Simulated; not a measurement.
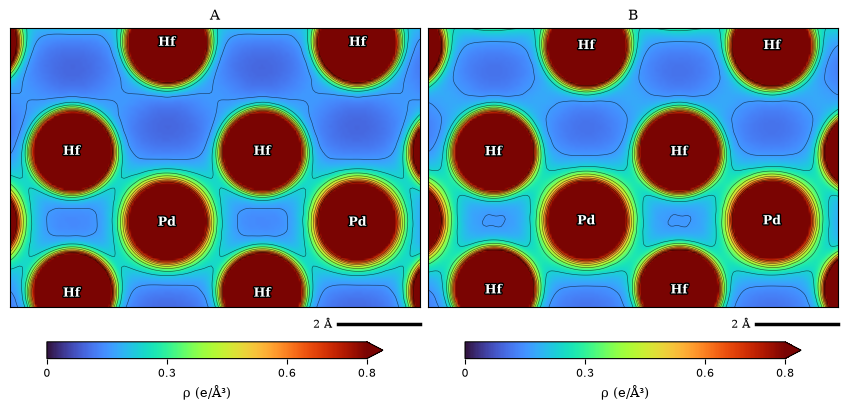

Hf$_{2}$H$_{2}$Pd. The valence charge density (pseudo) of two cells that differ in size, on the (001) plane of each (indices in the axes of the calculation cell), at one length scale and on one colour scale; one has 12.4 and the other 13.4 Å³ an atom.

Level of theory: Kohn-Sham DFT of a periodic cell, PBE, built-in PAW.

Core electrons are frozen (PAW), and the valence fields are smoothed inside the atomic spheres.

The larger cell:

```xyz
5
Lattice="-3.3045 3.3045 0.0000 1.6522 -1.6522 6.1492 0.0000 3.3045 0.0000" Properties=species:S:1:pos:R:3 pbc="T T T"
Hf    0.0000    0.0000    4.4106
Hf   -1.6522    1.6522    1.7386
Pd    0.0000    0.0000    0.0000
H    -1.6522    3.3045    3.0746
H     0.0000    1.6522    3.0746
```

The smaller cell: a = 4.553 Å, b = 6.408 Å, c = 3.219 Å, α = 104.55°, β = 45.00°, γ = 110.81°.

### Which panel shows the smaller cell, and what does the compression change?

Panel B is the smaller cell, by 8 % in volume. From the larger cell to the smaller, the shortest Hf–Pd contact goes from 2.91 to 2.84 Å, and the density at its midpoint from 0.25 to 0.28 e/Å³; the pressure goes from −7 to 3.8 GPa.

Timing: of two timed runs behind this (PBE single point; inputs of 5 atoms), the shorter took 11 s of wall time and the longer 14 s, on 2 threads of Intel Xeon at 2.7 GHz. Launch command: `dft run input.yaml --threads 2 --pin off --max-ram 5120MiB --backend cpu --events-out ev --progress --plain --runs-dir out`. The hosts were shared, and the program was a development build.
